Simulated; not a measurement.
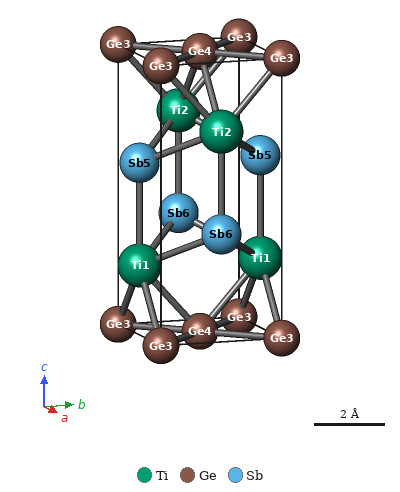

Figure 1. The structure (ball-and-stick view of the cell of the calculation, seen slightly off an axis; atoms are numbered from 1 in the order of the input). An atom can appear more than once, as a periodic image.

## Two runs on TiGeSb

System: TiGeSb (6 atoms in the cell).
Method of run 1: DFT PBEsol, scalar-relativistic, plane waves, PAW, no spin polarisation.

The structure derives from an entry of the Crystallography Open Database. Text and figures count atoms from 1; the logs count them from 0 in places.

### Input, run 1
```yaml
crystal:
  lattice:
    - [3.7022, 0.0, 0.0]
    - [0.0, 3.7022, 0.0]
    - [0.0, 0.0, 8.2137]
  atoms:
    - { symbol: Ti, position: [0.5, 0.0, 0.24875] }
    - { symbol: Ti, position: [0.0, 0.5, 0.75125] }
    - { symbol: Ge, position: [0.0, 0.0, 0.0] }
    - { symbol: Ge, position: [0.5, 0.5, 0.0] }
    - { symbol: Sb, position: [0.5, 0.0, 0.61556] }
    - { symbol: Sb, position: [0.0, 0.5, 0.38444] }
basis:
  ecutwfc: 420
kpoints:
  mp_grid: { grid: [6, 6, 2] }
hamiltonian:
  xc: pbesol
scf:
  occupations: { method: gaussian, width: 0.1 }
output:
  forces: true
  stress: true
  eigenvalues: true
```

Command:
```bash
dft run input.yaml --threads 1 --pin off --max-ram 2560MiB --backend cpu --events-out ev --progress --plain --runs-dir out
```

Hardware: 1 thread of Arm Neoverse V1, 24 GiB of memory available, shared host.

### Output, shortened to warnings, some set-up lines, iterations and results (run 1)
```
Basis set: ecut = 420 eV, 2203 PW (Γ), exchange–correlation on 50×50×120 points (8 copies of the dense FFT grid, shifted against one another)
Symmetry: 16 space group operations
k-points: 20 of 72
Initial density: superposition of atomic densities (neutral atoms: chi_scale 0, normalization atom), corrected by the library's trained network
[...]
SCF iter   1: F=—  HF=-26274.046825 eV  |F-HF|=—  |Δ(HF+E_count)|=         —  Δρ=7.34e-3  dr2=8.96e-2  ethr=1.77e-3  ⟨swp⟩=6.3  Hψ=4142  notcnv=0  defer=4
SCF iter   2: F=—  HF=-26274.035591 eV  |F-HF|=—  |Δ(HF+E_count)|=   1.12e-2  Δρ=3.36e-3  dr2=2.55e-2  ethr=1.09e-4  ⟨swp⟩=2.0  Hψ=1287  notcnv=0  defer=39
SCF iter   3: F=—  HF=-26274.032432 eV  |F-HF|=—  |Δ(HF+E_count)|=   3.16e-3  Δρ=7.65e-4  dr2=3.17e-3  ethr=3.11e-5  ⟨swp⟩=2.0  Hψ=1089  notcnv=0  defer=39
SCF iter   4: F=—  HF=-26274.032007 eV  |F-HF|=—  |Δ(HF+E_count)|=   4.25e-4  Δρ=3.94e-4  dr2=9.21e-4  ethr=3.86e-6  ⟨swp⟩=2.0  Hψ=1295  notcnv=0  defer=39
SCF iter   5: F=—  HF=-26274.031822 eV  |F-HF|=—  |Δ(HF+E_count)|=   1.85e-4  Δρ=1.45e-4  dr2=9.10e-5  ethr=1.12e-6  ⟨swp⟩=2.0  Hψ=1404  notcnv=0  defer=39
SCF iter   6: F=—  HF=-26274.031791 eV  |F-HF|=—  |Δ(HF+E_count)|=   3.09e-5  Δρ=3.56e-5  dr2=2.72e-6  ethr=1.11e-7  ⟨swp⟩=2.0  Hψ=1124  notcnv=0  defer=39
SCF iter   7: F=—  HF=-26274.031791 eV  |F-HF|=—  |Δ(HF+E_count)|=   2.69e-7  Δρ=1.18e-5  dr2=2.64e-7  ethr=3.32e-9  ⟨swp⟩=2.0  Hψ=1416  notcnv=0  defer=39
SCF iter   8: F=-26274.031790 eV  HF=-26274.031790 eV  |F-HF|=2.06e-8  |Δ(HF+E_count)|=   5.55e-8  Δρ=3.75e-6  dr2=2.94e-8  ethr=1.22e-10  ⟨swp⟩=9.3  Hψ=3872  notcnv=0
SCF 1 converged in 8 iterations: F = -26274.031790 eV  dr2 = 2.94e-8
SCF converged after 8 iterations
Free energy (F): -26274.031790 eV
Harris-Foulkes:  -26274.031790 eV  (|F-HF|=2.06e-8)
Internal energy: -26274.017164 eV  (E = F + TS)
E sigma→0 (E₀):  -26274.024477 eV
Entropy (-TS):   -0.014626 eV (-2.438 meV/atom)
Fermi energy:    13.288356 eV
--- Per-component energies (eV) ---
  E_band       = -698.645055
  E_kinetic    = 1189.203509
  E_local      = -8596.738921  (includes V_loc(G=0)·N_el)
  E_nonlocal   = 1590.751185
  E_hartree    = 3825.812090
  E_xc         = -622.946154
  E_vxc        = -572.039852  (∫ρ·V_xc dr)
  E_paw        = -15005.979603  (= ΣΔE_a)
  E_vpaw       = -1961.441340  (= ΣTr[D̂ρ^β])
  E_aug_tail   = 0.000788  (compensation charges beyond the density's cutoff)
  E_ewald      = -8656.898414
  E_core_change = 2.778355  (= ΣΔE_core)
  E_smearing   = -0.014626  (= −TS)
  E_closure    = 0.000000  (closes the sum)
  Σ components = -26274.031790   (vs F -26274.031790, Δ=0.00e0)
--- Forces (eV/Å), atoms counted from 1 ---
  atom   1  Ti    -0.00000000     0.00000000    -0.13425041
  atom   2  Ti     0.00000000     0.00000000     0.13425041
  atom   3  Ge     0.00000000     0.00000000    -0.00000000
  atom   4  Ge    -0.00000000     0.00000000     0.00000000
  atom   5  Sb    -0.00000000     0.00000000     0.03808773
  atom   6  Sb     0.00000000     0.00000000    -0.03808773
  max |Σ_I F_I| component: 6.94e-18 eV/Å
--- Stress (GPa, compression-positive) ---
       -2.326847       0.000000      -0.000000
        0.000000      -2.326847      -0.000000
       -0.000000      -0.000000      -2.599792
  P = ⅓ Tr σ = -2.4178 GPa (-24.178 kbar)
```

For run 2 the input was changed thus:
```diff
-    - [3.7022, 0.0, 0.0]
-    - [0.0, 3.7022, 0.0]
-    - [0.0, 0.0, 8.2137]
+    - [3.6743383588, 0.0, 0.0]
+    - [0.0, 3.6743383588, 0.0]
+    - [0.0, 0.0, 8.1457479782]
-    - { symbol: Ti, position: [0.5, 0.0, 0.24875] }
-    - { symbol: Ti, position: [0.0, 0.5, 0.75125] }
+    - { symbol: Ti, position: [0.5, 0.0, 0.2476095387] }
+    - { symbol: Ti, position: [0.0, 0.5, 0.7523904613] }
-    - { symbol: Sb, position: [0.5, 0.0, 0.61556] }
-    - { symbol: Sb, position: [0.0, 0.5, 0.38444] }
+    - { symbol: Sb, position: [0.5, 0.0, 0.6161977768] }
+    - { symbol: Sb, position: [0.0, 0.5, 0.3838022232] }
-  mp_grid: { grid: [6, 6, 2] }
+  mp_grid: { grid: [10, 10, 6] }
```

How does run 2 compare with run 1?

With the same functional and potentials, run 2 lies 6.2 meV per atom lower (other lines of the input change too). The pressure goes from −2.42 to 0.00 GPa. The largest force goes from 0.134 to 0.001 eV/Å. The volume per atom goes from 18.76 to 18.33 Å³. The number of SCF iterations is the same. The irreducible k-points go from 20 to 84. The plane waves at Γ go from 2203 to 2147. On the same kind of shared host run 2 took about 4.1 times as long.

### Output, shortened to warnings, some set-up lines, iterations and results (run 2)
```
Basis set: ecut = 420 eV, 2147 PW (Γ), exchange–correlation on 50×50×120 points (8 copies of the dense FFT grid, shifted against one another)
Symmetry: 16 space group operations
k-points: 84 of 600
Initial density: superposition of atomic densities (neutral atoms: chi_scale 0, normalization atom), corrected by the library's trained network
[...]
SCF iter   1: F=—  HF=-26274.082384 eV  |F-HF|=—  |Δ(HF+E_count)|=         —  Δρ=7.16e-3  dr2=7.96e-2  ethr=1.77e-3  ⟨swp⟩=6.3  Hψ=17425  notcnv=0  defer=19
SCF iter   2: F=—  HF=-26274.072191 eV  |F-HF|=—  |Δ(HF+E_count)|=   1.02e-2  Δρ=3.26e-3  dr2=2.30e-2  ethr=9.71e-5  ⟨swp⟩=2.0  Hψ=5398  notcnv=0  defer=173
SCF iter   3: F=—  HF=-26274.069455 eV  |F-HF|=—  |Δ(HF+E_count)|=   2.74e-3  Δρ=7.56e-4  dr2=3.28e-3  ethr=2.80e-5  ⟨swp⟩=2.0  Hψ=4556  notcnv=0  defer=173
SCF iter   4: F=—  HF=-26274.069052 eV  |F-HF|=—  |Δ(HF+E_count)|=   4.03e-4  Δρ=3.72e-4  dr2=8.91e-4  ethr=4.00e-6  ⟨swp⟩=2.0  Hψ=5364  notcnv=0  defer=173
SCF iter   5: F=—  HF=-26274.068880 eV  |F-HF|=—  |Δ(HF+E_count)|=   1.72e-4  Δρ=1.50e-4  dr2=8.47e-5  ethr=1.09e-6  ⟨swp⟩=2.0  Hψ=5913  notcnv=0  defer=173
SCF iter   6: F=—  HF=-26274.068855 eV  |F-HF|=—  |Δ(HF+E_count)|=   2.46e-5  Δρ=3.34e-5  dr2=2.27e-6  ethr=1.03e-7  ⟨swp⟩=2.0  Hψ=4705  notcnv=0  defer=173
SCF iter   7: F=—  HF=-26274.068855 eV  |F-HF|=—  |Δ(HF+E_count)|=   2.01e-7  Δρ=9.48e-6  dr2=1.45e-7  ethr=2.77e-9  ⟨swp⟩=2.0  Hψ=5925  notcnv=0  defer=173
SCF iter   8: F=-26274.068855 eV  HF=-26274.068855 eV  |F-HF|=1.33e-8  |Δ(HF+E_count)|=   3.39e-8  Δρ=3.25e-6  dr2=1.88e-8  ethr=1.22e-10  ⟨swp⟩=9.1  Hψ=16126  notcnv=0
SCF 1 converged in 8 iterations: F = -26274.068855 eV  dr2 = 1.88e-8
SCF converged after 8 iterations
Free energy (F): -26274.068855 eV
Harris-Foulkes:  -26274.068855 eV  (|F-HF|=1.33e-8)
Internal energy: -26274.055983 eV  (E = F + TS)
E sigma→0 (E₀):  -26274.062419 eV
Entropy (-TS):   -0.012871 eV (-2.145 meV/atom)
Fermi energy:    13.653342 eV
--- Per-component energies (eV) ---
  E_band       = -667.330557
  E_kinetic    = 1192.291571
  E_local      = -8506.993524  (includes V_loc(G=0)·N_el)
  E_nonlocal   = 1591.298155
  E_hartree    = 3796.093218
  E_xc         = -624.281966
  E_vxc        = -573.810159  (∫ρ·V_xc dr)
  E_paw        = -15006.483696  (= ΣΔE_a)
  E_vpaw       = -1962.299509  (= ΣTr[D̂ρ^β])
  E_aug_tail   = 0.000773  (compensation charges beyond the density's cutoff)
  E_ewald      = -8718.758870
  E_core_change = 2.778355  (= ΣΔE_core)
  E_smearing   = -0.012871  (= −TS)
  E_closure    = -0.000000  (closes the sum)
  Σ components = -26274.068855   (vs F -26274.068855, Δ=0.00e0)
--- Forces (eV/Å), atoms counted from 1 ---
  atom   1  Ti     0.00000000     0.00000000     0.00149462
  atom   2  Ti     0.00000000     0.00000000    -0.00149462
  atom   3  Ge     0.00000000     0.00000000     0.00000000
  atom   4  Ge     0.00000000     0.00000000     0.00000000
  atom   5  Sb     0.00000000     0.00000000    -0.00071937
  atom   6  Sb     0.00000000     0.00000000     0.00071937
  max |Σ_I F_I| component: 4.34e-19 eV/Å
--- Stress (GPa, compression-positive) ---
        0.008661       0.000000       0.000000
        0.000000       0.008661       0.000000
        0.000000       0.000000      -0.013830
  P = ⅓ Tr σ = 0.0012 GPa (0.012 kbar)
```

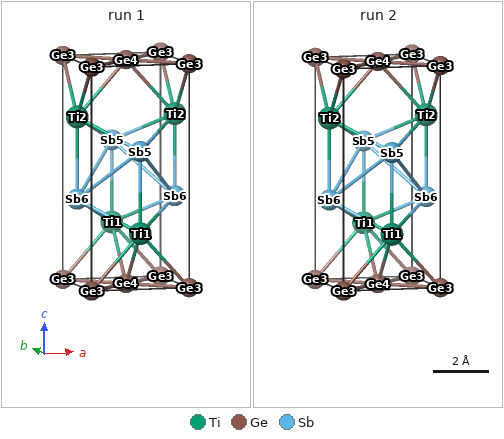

Figure 2. The two input geometries at one scale (ball-and-stick view of the cell of the calculation, seen slightly off an axis). The largest moves relative to the cell, 0.009 Å, are those of Ti1 and Ti2. Largest moves by element: Ti 0.009 Å, Sb 0.005 Å. Ge stays in place. The volume changes by −2.3 %, with a = b 3.702 → 3.674 Å (−0.8 %), c 8.214 → 8.146 Å (−0.8 %). Among the contacts that change: Ti1–Ge3 2.757 → 2.728 Å, Ti1–Sb6 2.845 → 2.825 Å, Ge3–Ge4 2.618 → 2.598 Å, Sb5–Sb6 3.234 → 3.215 Å.

### The two runs side by side

```tsv
quantity	run 1	run 2
outcome	converged	converged
free energy per atom (eV)	−4379.0053	−4379.0115
energy per atom, smearing taken to zero (eV)	−4379.0041	−4379.0104
gap on the mesh (eV)	0.00	0.00
pressure (GPa)	−2.42	0.00
volume per atom (Å³)	18.76	18.33
largest force (eV/Å)	0.134	0.001
SCF iterations	8	8
irreducible k-points	20	84
plane waves at Γ	2203	2147
wall time (shared host)	7.6 s	31 s
```
